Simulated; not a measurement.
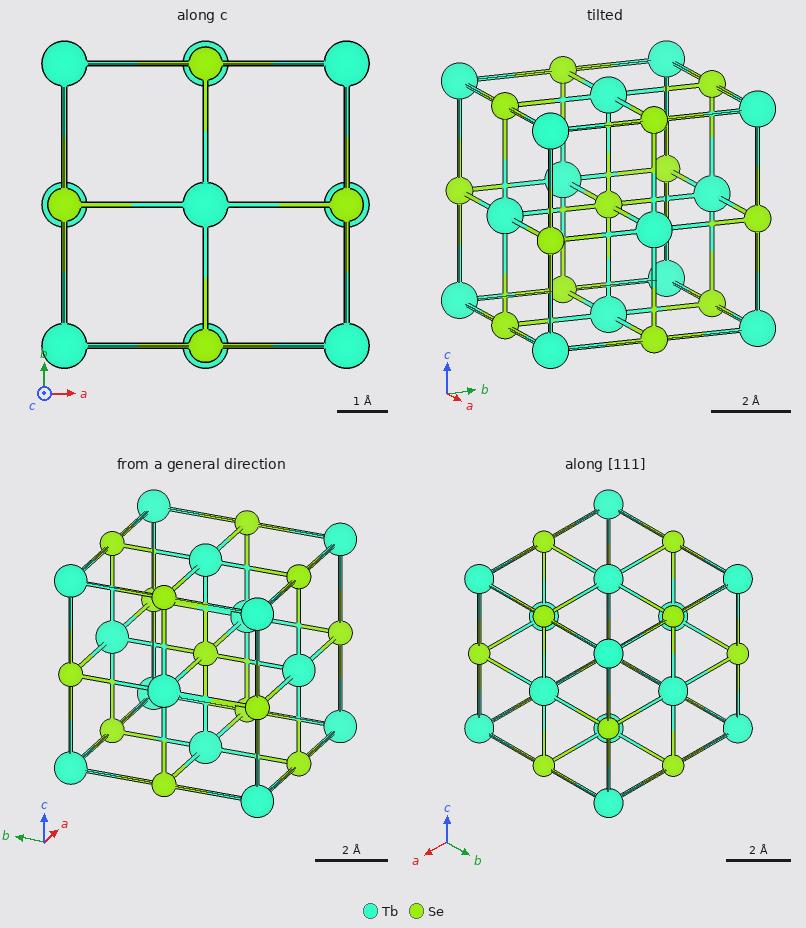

View along the c axis, slightly off an axis, from a general direction and along [111], drawn as a ball-and-stick model. The conventional unit cell is drawn as a box.

Cell dimensions are a = 5.74 Å, b = 5.74 Å, c = 5.74 Å, α = 90.00°, β = 90.00°, γ = 90.00°.

What is the chemical formula?

Answer. TbSe. The cell holds 4 Tb, 4 Se, counting shared atoms by their share.

Which space group does it belong to?

Answer. Fm-3m (No. 225), with Tb on 4a and Se on 4b.

Identify the structure type.

Answer. Rock salt (NaCl type).

Describe the environment of the Se atoms.

Answer. Each Se has six Tb in an octahedral arrangement at about 2.9 Å.

It goes back to a structure as deposited in the Crystallography Open Database. Earlier steps of the study may have refined or changed the cell and positions. It went into a calculation with the program.

At this level of theory the cell isn't at rest (compressed, at 4 GPa), so its distances can differ from those at equilibrium, the more so the softer the solid.

Cost: the run behind this (2 atoms in its input) took 2.3 min on 2 threads of Arm Neoverse V2, with a peak memory of 1.1 GiB. The command was `dft run input.yaml --threads 2 --pin off --max-ram 3072MiB --backend cpu --events-out ev --progress --plain --runs-dir out`. The host was shared with other jobs. The program was a development build.
